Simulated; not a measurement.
**Rh: band-structure calculation**

Rh (Fm-3m, 1 atom in the cell), computed with DFT, LDA, PAW with the program's default frozen-core files, scalar-relativistic, no spin polarisation.

The structure derives from an entry of the Crystallography Open Database. It belongs to a series of runs on one base structure; here: PAW files in place of LAPW. Figures and captions count atoms from 1; the log counts them from 0 in places.

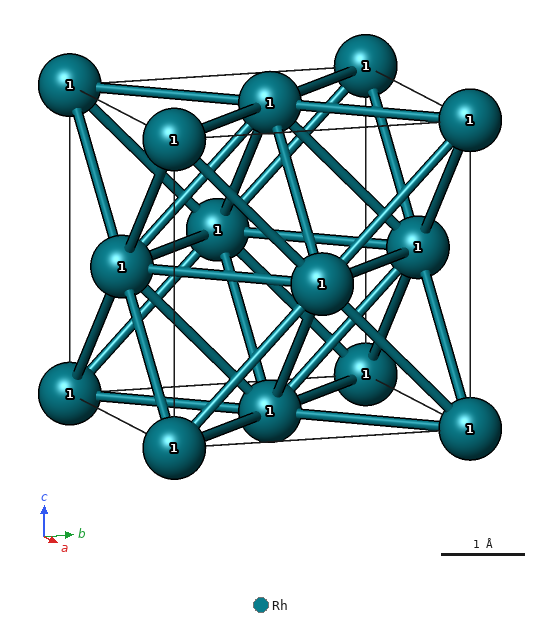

*The input geometry (ball-and-stick view of the cell 4 times as large as that of the calculation, set on its symmetry axes, seen slightly off an axis; atoms are numbered from 1 in the order of the input).*

Near neighbours in the crystal (not all of them lie inside the picture): Rh has 12 Rh at 2.69 Å.

Input file
```yaml
crystal:
  lattice:
    - [0.0, 1.90155, 1.90155]
    - [1.90155, 0.0, 1.90155]
    - [1.90155, 1.90155, 0.0]
  atoms:
    - { symbol: Rh, position: [0.0, 0.0, 0.0] }
kpoints:
  mp_grid: { grid: [16, 16, 16] }
  band_path:
    path:
      - [0.0, 0.0, 0.0]
      - [0.5, 0.0, 0.5]
      - [0.625, 0.25, 0.625]
      - [0.375, 0.375, 0.75]
      - [0.0, 0.0, 0.0]
      - [0.5, 0.5, 0.5]
      - [0.5, 0.25, 0.75]
      - [0.5, 0.0, 0.5]
    npoints: 14
scf:
  occupations: { method: fermi_dirac, width: 0.03 }
hamiltonian:
  xc: lda
  pseudopotentials: { kind: paw }
output:
  forces: true
  stress: true
  eigenvalues: true
  efg: { contact_densities: true }
  populations: true
  bader: true
  dos: { projected: true, de: 0.2, e_range: [-14, 8] }
  write_density: true
  write_potential: true
  elf: true
  volumetric_format: npy
```

Machine: 1 thread of Intel Xeon (Sapphire Rapids), 64 GiB of memory available, shared host.

Launch command:
```bash
dft run input.yaml --threads 1 --pin off --max-ram 3072MiB --backend cpu --events-out ev --progress --plain --runs-dir out
```

The program's output
```
Rh: output.efg is read without spin–orbit coupling, which moves field gradients at and beside such atoms by some per cent and up to a factor of two; PAW files take it under magnetization.noncollinear and magnetization.spin_orbit
Engine: dft, x86_64-unknown-linux-gnu
Pseudopotentials: kind: paw
Pseudopotential: Rh, paw, valence charge 17, recommended cutoff 420 eV (normal), Rh.paw
Functional definition: SPW92
  exchange = slater_x
  correlation = pw_c
Crystal: 1 atoms, lattice volume = 13.752 Å³
Basis set: ecut = 420 eV, 283 PW (Γ)
Bands: 13, of which v1, the nominal top of the filled ones, is band 9 counted from 1 (8 counted from 0)
Symmetry: 48 space group operations
Space group: Fm-3m (ITA 225), of the structure as read, at distance tolerance 2.4e-5 Å
k-points: 145 of 4096
Non-local potential: Rh, projectors of the file, l = 0: 3, l = 1: 2, l = 2: 2, l = 3: 1
PAW form: soft (Blöchl's): semilocal exchange-correlation on the pseudo side does not see the compensation charge
PAW frozen core: Rh, regenerated for the run's functional, and the local potential with it (the file was generated under x = pbe(κ = 0.804, μ = 0.2195149727645171), c = pbe(β = 0.06672455060314922))
PAW one-centre angular grid: Rh, 590 points (default); XC on 64 Gauss nodes
Initial density: superposition of atomic densities (neutral atoms: chi_scale 0, normalization atom), corrected by the library's trained network
Initial wavefunctions: pseudopotential atomic-orbital guess
Functional: x = slater, c = lda
SCF iter   1: F=—  HF=-6278.633104 eV  |F-HF|=—  |Δ(HF+E_count)|=         —  Δρ=1.05e-2  dr2=9.01e-3  ethr=1.77e-3  ⟨swp⟩=5.0  Hψ=10451  notcnv=0
preconditioner: auto → none  [metal: Δε(μ)=0.004 eV  Ē_g=13.976 eV  σ=0.030 eV  W_gap=0.04  n_scr=0 (ndim 8)  ℏωp=30.0 eV  f_vac=0.000  D(μ)=1.59/eV (n_scr^D=14)]
SCF iter   2: F=—  HF=-6278.630950 eV  |F-HF|=—  |Δ(HF+E_count)|=   2.15e-3  Δρ=4.86e-3  dr2=1.31e-3  ethr=5.30e-5  ⟨swp⟩=2.5  Hψ=4384  notcnv=0  defer=10
SCF iter   3: F=—  HF=-6278.630626 eV  |F-HF|=—  |Δ(HF+E_count)|=   3.24e-4  Δρ=2.43e-3  dr2=1.41e-4  ethr=7.69e-6  ⟨swp⟩=2.5  Hψ=2963  notcnv=0  defer=10
SCF iter   4: F=—  HF=-6278.630602 eV  |F-HF|=—  |Δ(HF+E_count)|=   2.38e-5  Δρ=1.07e-4  dr2=3.78e-7  ethr=8.32e-7  ⟨swp⟩=2.0  Hψ=2020  notcnv=0  defer=10
SCF iter   5: F=—  HF=-6278.630604 eV  |F-HF|=—  |Δ(HF+E_count)|=   2.10e-6  Δρ=3.61e-5  dr2=2.81e-8  ethr=2.22e-9  ⟨swp⟩=2.4  Hψ=3058  notcnv=0  defer=10
SCF iter   6: F=-6278.630604 eV  HF=-6278.630604 eV  |F-HF|=1.91e-10  |Δ(HF+E_count)|=   3.71e-9  Δρ=4.62e-6  dr2=4.23e-10  ethr=1.65e-10  ⟨swp⟩=5.6  Hψ=9309  notcnv=0
SCF 1 converged in 6 iterations: F = -6278.630604 eV  dr2 = 4.23e-10
  greatest PAW one-centre occupation: 1.000 electrons in one spin orbital (limit 2), on the Rh atom at site 0 (counted from 0), in its partial waves of l = 0
NSCF: frozen V_eff on 99 k-points
SCF converged after 6 iterations
Free energy (F): -6278.630604 eV
Harris-Foulkes:  -6278.630604 eV  (|F-HF|=1.91e-10)
Internal energy: -6278.626076 eV  (E = F + TS)
E sigma→0 (E₀):  -6278.628340 eV
Entropy (-TS):   -0.004528 eV (-4.528 meV/atom)
Fermi energy:    22.050485 eV
--- Per-component energies (eV) ---
  E_band       = -90.181605
  E_kinetic    = 573.283075
  E_local      = -1568.198057  (includes V_loc(G=0)·N_el)
  E_nonlocal   = 360.203513
  E_hartree    = 548.326737
  E_xc         = -220.620880
  E_vxc        = -278.165152  (∫ρ·V_xc dr)
  E_paw        = -3463.777929  (= ΣΔE_a)
  E_vpaw       = -273.958994  (= ΣTr[D̂ρ^β])
  E_aug_tail   = 0.000744  (compensation charges beyond the density's cutoff)
  E_ewald      = -2508.465759
  E_core_change = 0.622482  (= ΣΔE_core)
  E_smearing   = -0.004528  (= −TS)
  E_closure    = -0.000000  (closes the sum)
  Σ components = -6278.630604   (vs F -6278.630604, Δ=0.00e0)
--- Forces (eV/Å), atoms counted from 1 ---
  atom   1  Rh     0.00000000    -0.00000000    -0.00000000
  max |Σ_I F_I| component: 2.47e-31 eV/Å
--- Stress (GPa, compression-positive) ---
      -11.220861       0.000000       0.000000
        0.000000     -11.220861      -0.000000
        0.000000       0.000000     -11.220861
  P = ⅓ Tr σ = -11.2209 GPa (-112.209 kbar)
--- PAW observables at the nuclei: V_zz in 10²¹ V/m², potentials from the cell's mean, atoms counted from 1 ---
  atom   1  Rh V_zz =    +0.000000   η = 0.0000   by run symmetry: forbidden
            electrostatic potential = -7029.670437 V   contact ρ = 786617.356651 e/Å³
--- Band table (eV; the first three rows and the last of 145) ---
  k-point 0: bands = ["-56.6680", "-24.1951", "-24.1951", "-24.1951", "14.0059", "18.9544", "18.9544", "18.9544", "21.0776", "21.0776", "37.8481", "43.1238", "43.1238"]
  k-point 1: bands = ["-56.6637", "-24.2242", "-24.1990", "-24.1990", "14.1635", "18.8850", "19.0163", "19.0163", "21.0431", "21.0431", "38.0741", "42.3333", "43.3542"]
  k-point 2: bands = ["-56.6515", "-24.3067", "-24.2102", "-24.2102", "14.6097", "18.7210", "19.1713", "19.1713", "20.9776", "20.9776", "38.6581", "40.7231", "44.0126"]
  k-point 144: bands = ["-56.5168", "-24.6820", "-24.6820", "-24.4746", "17.0300", "18.2317", "18.2317", "20.8585", "23.0586", "31.6168", "31.6168", "33.1277", "34.7318"]
--- Löwdin populations: 1 site ---
  site symbol       q [e]
     0     Rh     16.8940
  spilling = 0.006236 (of n_electrons = 17.000000)
--- Bader charges: 1 site ---
  site symbol  charge [e]  shift [e]
     0     Rh      0.0000     0.0000
  estimated error of the sums over rays = 6.3e-7 e
```

File bader_charges.tsv
```
# site	symbol	x_ang	y_ang	z_ang	partial_charge_e	electrons	volume_ang3	relative_density_drop	shared_charge_e	partial_wave_shift_e
# quadrature_error_electrons = 6.3e-7
0	Rh	0.0000	0.0000	0.0000	0.00000	45.00000	13.75	-	0.00000	0.00000
```

File dos.tsv
```
# E-E_F[eV]	g_bin_mean(E)[states/eV]	N(E)
# format = dft-dos/2
# fermi_ev = 22.050485
# fermi_mp_grid = 16 16 16
# fermi_mp_shift = 0 0 0
# tetrahedron_fermi_ev = 22.062143
# g_bin_mean(E): the states in a bin one row spacing wide, centred on E, divided by that spacing. States that the method places at a single energy (under output.dos.method: tetrahedron, those of a tetrahedron whose four corners have one energy) are counted whole in the row whose bin holds that energy (on the edge of two bins, in the lower row). The sum of g_bin_mean over a run of rows, times the row spacing, is the number of states from half a spacing under the first of them to half a spacing over the last (a plain sum, not the trapezoid rule).
-14.000000	0.000000e0	8.000000e0
-13.800000	0.000000e0	8.000000e0
-13.600000	0.000000e0	8.000000e0
-13.400000	0.000000e0	8.000000e0
-13.200000	0.000000e0	8.000000e0
-13.000000	0.000000e0	8.000000e0
-12.800000	0.000000e0	8.000000e0
-12.600000	0.000000e0	8.000000e0
-12.400000	0.000000e0	8.000000e0
-12.200000	0.000000e0	8.000000e0
-12.000000	0.000000e0	8.000000e0
-11.800000	0.000000e0	8.000000e0
-11.600000	0.000000e0	8.000000e0
-11.400000	0.000000e0	8.000000e0
-11.200000	0.000000e0	8.000000e0
-11.000000	0.000000e0	8.000000e0
-10.800000	0.000000e0	8.000000e0
-10.600000	0.000000e0	8.000000e0
-10.400000	0.000000e0	8.000000e0
-10.200000	0.000000e0	8.000000e0
-10.000000	0.000000e0	8.000000e0
-9.800000	0.000000e0	8.000000e0
-9.600000	0.000000e0	8.000000e0
-9.400000	0.000000e0	8.000000e0
-9.200000	0.000000e0	8.000000e0
-9.000000	0.000000e0	8.000000e0
-8.800000	0.000000e0	8.000000e0
-8.600000	0.000000e0	8.000000e0
-8.400000	0.000000e0	8.000000e0
-8.200000	0.000000e0	8.000000e0
-8.000000	5.651612e-3	8.000033e0
-7.800000	2.856030e-2	8.003692e0
-7.600000	4.374084e-2	8.010848e0
-7.400000	5.479361e-2	8.020767e0
-7.200000	6.793024e-2	8.032995e0
-7.000000	8.071801e-2	8.047883e0
-6.800000	9.515213e-2	8.065383e0
-6.600000	1.132080e-1	8.086143e0
-6.400000	1.365601e-1	8.110827e0
-6.200000	2.977174e-1	8.149051e0
-6.000000	7.836559e-1	8.248951e0
-5.800000	1.207730e0	8.453807e0
-5.600000	1.574340e0	8.729246e0
-5.400000	2.107553e0	9.089590e0
-5.200000	1.853760e0	9.513292e0
-5.000000	1.707571e0	9.868286e0
-4.800000	1.422621e0	1.018146e1
-4.600000	1.133439e0	1.043357e1
-4.400000	1.137775e0	1.064392e1
-4.200000	1.350916e0	1.090774e1
-4.000000	1.260760e0	1.116588e1
-3.800000	1.221388e0	1.142183e1
-3.600000	1.313583e0	1.166225e1
-3.400000	1.447472e0	1.194399e1
-3.200000	1.466951e0	1.223759e1
-3.000000	1.896810e0	1.255790e1
-2.800000	2.508124e0	1.299746e1
-2.600000	2.159827e0	1.352481e1
-2.400000	1.201021e0	1.382847e1
-2.200000	1.373098e0	1.407144e1
-2.000000	1.382360e0	1.435633e1
-1.800000	1.179234e0	1.460586e1
-1.600000	1.323187e0	1.484340e1
-1.400000	1.579007e0	1.514146e1
-1.200000	1.592261e0	1.545839e1
-1.000000	1.329371e0	1.575255e1
-0.800000	1.286486e0	1.601878e1
-0.600000	1.250042e0	1.627373e1
-0.400000	1.131267e0	1.650912e1
-0.200000	1.181611e0	1.673536e1
0.000000	1.283680e0	1.698526e1
0.200000	1.487583e0	1.725601e1
0.400000	2.172997e0	1.761205e1
0.600000	1.890490e0	1.806537e1
0.800000	1.080377e0	1.834263e1
1.000000	4.115013e-1	1.850044e1
1.200000	2.274088e-1	1.854533e1
1.400000	2.340823e-1	1.859152e1
1.600000	2.383497e-1	1.863884e1
1.800000	2.376408e-1	1.868668e1
2.000000	2.314705e-1	1.873332e1
2.200000	2.364597e-1	1.878008e1
2.400000	2.416674e-1	1.882793e1
2.600000	2.444286e-1	1.887658e1
2.800000	2.461121e-1	1.892566e1
3.000000	2.454166e-1	1.897493e1
3.200000	2.432135e-1	1.902370e1
3.400000	2.455101e-1	1.907247e1
3.600000	2.532083e-1	1.912234e1
3.800000	2.517855e-1	1.917303e1
4.000000	2.481309e-1	1.922306e1
4.200000	2.437529e-1	1.927223e1
4.400000	2.389671e-1	1.932052e1
4.600000	2.350230e-1	1.936788e1
4.800000	2.317672e-1	1.941456e1
5.000000	2.273058e-1	1.946058e1
5.200000	2.227581e-1	1.950551e1
5.400000	2.177850e-1	1.954957e1
5.600000	2.121528e-1	1.959262e1
5.800000	2.044960e-1	1.963429e1
6.000000	1.967182e-1	1.967443e1
6.200000	1.876129e-1	1.971289e1
6.400000	1.788196e-1	1.974951e1
6.600000	1.713387e-1	1.978452e1
6.800000	1.645471e-1	1.981806e1
7.000000	1.608885e-1	1.985040e1
7.200000	1.578753e-1	1.988268e1
7.400000	1.413007e-1	1.991270e1
7.600000	1.090191e-1	1.993842e1
7.800000	7.789430e-2	1.995638e1
8.000000	6.786551e-2	1.997071e1
```

File populations.tsv
```
# site	symbol	l	j	q
# orbitals = lowdin
# n_electrons = 17.000000
# spilling = 0.006236
0	Rh	0_4S	-	1.987430
0	Rh	0_5S	-	0.784148
0	Rh	1_4P	-	5.994301
0	Rh	2_4D	-	8.128107
```

File v_z.tsv
```
# z_ang	v_es[eV]	v_tot[eV]
# format = dft-planar-average/11
# xc	lda
# density_cutoff_ev	1680
# datasets	Rh=:simpson_from_first_knot:soft:shift=-1665270
# lattice	0.000000000	1.901550000	1.901550000
# lattice	1.901550000	0.000000000	1.901550000
# lattice	1.901550000	1.901550000	0.000000000
# sites	1
# site	45	0.000000000	0.000000000	0.000000000
0.000000	-4.223527e0	-2.122788e1
0.149400	-3.417021e0	-2.024742e1
0.298800	-1.091972e0	-1.741830e1
0.448200	2.493525e0	-1.305318e1
0.597600	6.935868e0	-7.646885e0
0.746999	1.167046e1	-1.883534e0
0.896399	1.600119e1	3.409695e0
1.045799	1.926903e1	7.451772e0
1.195199	2.111074e1	9.788830e0
1.344599	2.165095e1	1.049833e1
1.493999	2.111074e1	9.788830e0
1.643399	1.926903e1	7.451772e0
1.792799	1.600119e1	3.409695e0
1.942198	1.167046e1	-1.883534e0
2.091598	6.935868e0	-7.646885e0
2.240998	2.493525e0	-1.305318e1
2.390398	-1.091972e0	-1.741830e1
2.539798	-3.417021e0	-2.024742e1
```

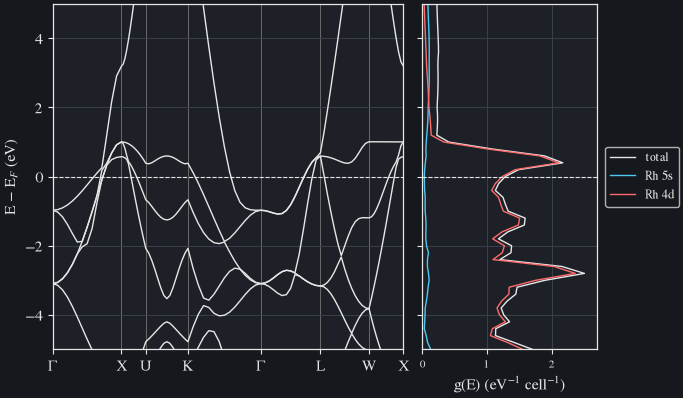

*Band structure along Γ–X–U–K–Γ–L–W–X and density of states (projected on Löwdin-orthogonalised atomic shells), with energies from the Fermi level.*

Bands cross the Fermi level: a metal at this level of theory.

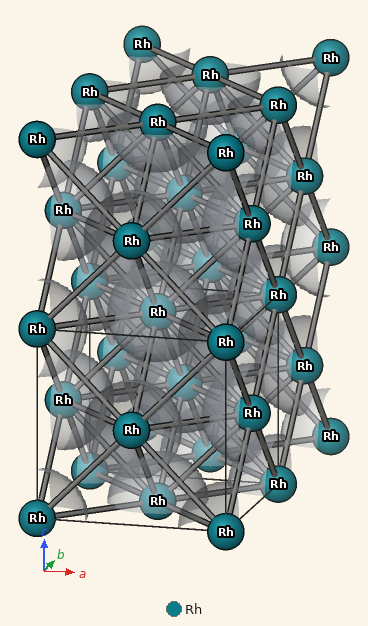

*Isosurface of the valence charge density (pseudo) at 0.8 e/Å³ (grey), seen at an oblique angle. Sticks mark near contacts. The outline is the cell set on symmetry axes.*

At this value the density breaks into separate islands; it holds about 75 % of the electrons treated as valence (semicore included). It is pinched off along the Rh–Rh (2.69 Å) contacts. On the grid the lowest density along these lines, outside the cores, is 0.36 e/Å³ (Rh–Rh, 2.69 Å). In a PAW calculation such maps are meaningful between the atoms, not at the nuclei.

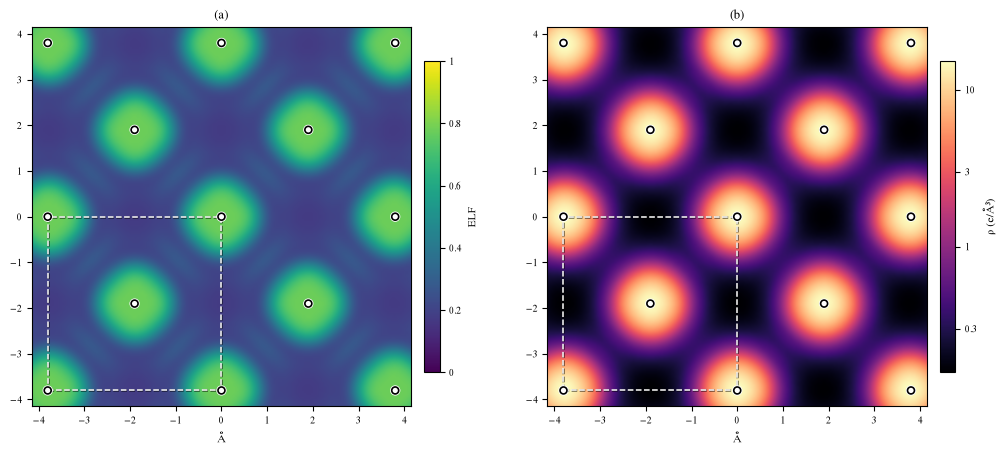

*(a) electron localisation function; (b) valence charge density (pseudo) on the (010) plane of the conventional cell. Circles mark the nuclei in the plane (Rh).*

Atoms in the plane: Rh. Rh–Rh (2.69 Å): the density is about 0.36 e/Å³ at the midpoint; the ELF is about 0.25 at the midpoint (no shared electron pair). Away from the nuclei the density in this plane falls to 0.16 e/Å³ at its lowest. The strong features right at Rh lie inside the PAW spheres (semicore, d or f shells) and say nothing about bonding.

Summary

| quantity | value |
| --- | --- |
| outcome | converged |
| space group (tolerance 0.01 Å) | Fm-3m (225) |
| electrons treated | 17 |
| free energy | −6278.6306 eV |
| Fermi energy | 22.050 eV |
| pressure | −11.22 GPa |
| field gradient V_zz (10²¹ V/m²) | zero at all sites |
| electronic character | metal |
| largest force (length of the vector) | under 0.001 eV/Å |
| wall time | 5.8 s |
| peak memory | 0.38 GiB |

Remarks

The program warns: the field gradients leave out spin–orbit coupling. The cell is under a tension of 11.2 GPa at this level, so it is not at its volume of zero pressure.
